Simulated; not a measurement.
The coordinates of a crystal:

```
Mg F
1.0
     3.85945    0.00000    0.00000
     0.00000    6.33556    0.00000
     0.00000    0.00000    8.85049
Mg F
4 8
Cartesian
  0.0000 1.5839 0.9853
  0.0000 4.7517 7.8652
  1.9297 4.7517 5.4105
  1.9297 1.5839 3.4400
  1.9297 4.7517 7.4156
  0.0000 0.0000 0.0000
  1.9297 1.5839 1.4349
  0.0000 3.1678 0.0000
  0.0000 1.5839 2.9903
  1.9297 3.1678 4.4252
  0.0000 4.7517 5.8602
  1.9297 0.0000 4.4252
```

### Characterise the structure given above.

Formula: MgF2. The structure has Imma (No. 74) symmetry and a body-centred orthorhombic lattice. One cell contains 4 Mg, 8 F, 12 atoms in all. Each Mg has five F at 1.87 to 2.01 Å. F takes two kinds of site: 4e with three Mg at 1.98 to 2.01 Å; 4a with two Mg in a linear arrangement at 1.87 Å. The bonds build a three-dimensional framework.

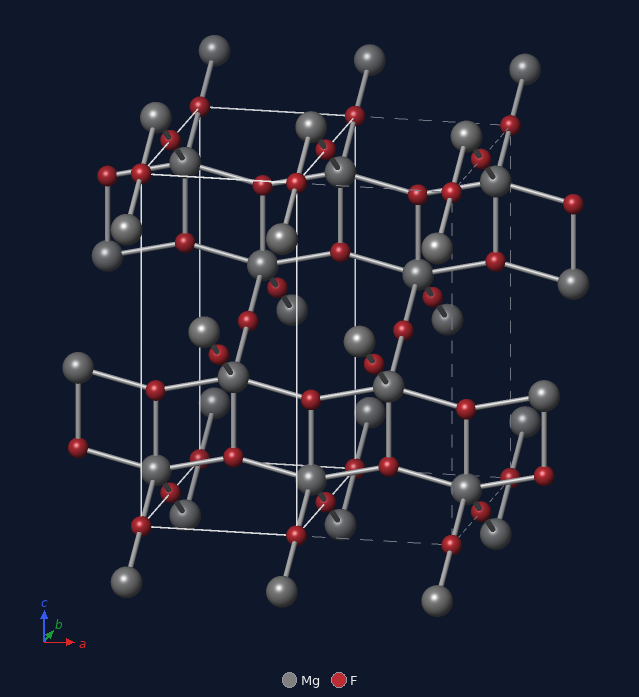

Crystal structure, ball-and-stick style, seen slightly off an axis. Solid lines give the conventional unit cell, repeated here 2×1×1 times. Atoms outside the box are added where they are bonded to one inside.

The cell started as a structure listed in the Materials Project. Earlier steps of the study, as a rule a relaxation of our own, may have changed the cell and positions, so they can lie some per cent off the listed ones. An electronic-structure calculation with the program was run on it.

Time and hardware: the PBE band structure behind this (6 atoms in its input) took 4.7 s on 4 threads of Intel Xeon Platinum 8488C (Sapphire Rapids), with a peak memory of 0.63 GiB. The command was `dft run input.yaml --threads 4 --pin off --max-ram 6451MiB --backend cpu --events-out ev --progress --plain --runs-dir out`. The host was shared, and the program was a development build.
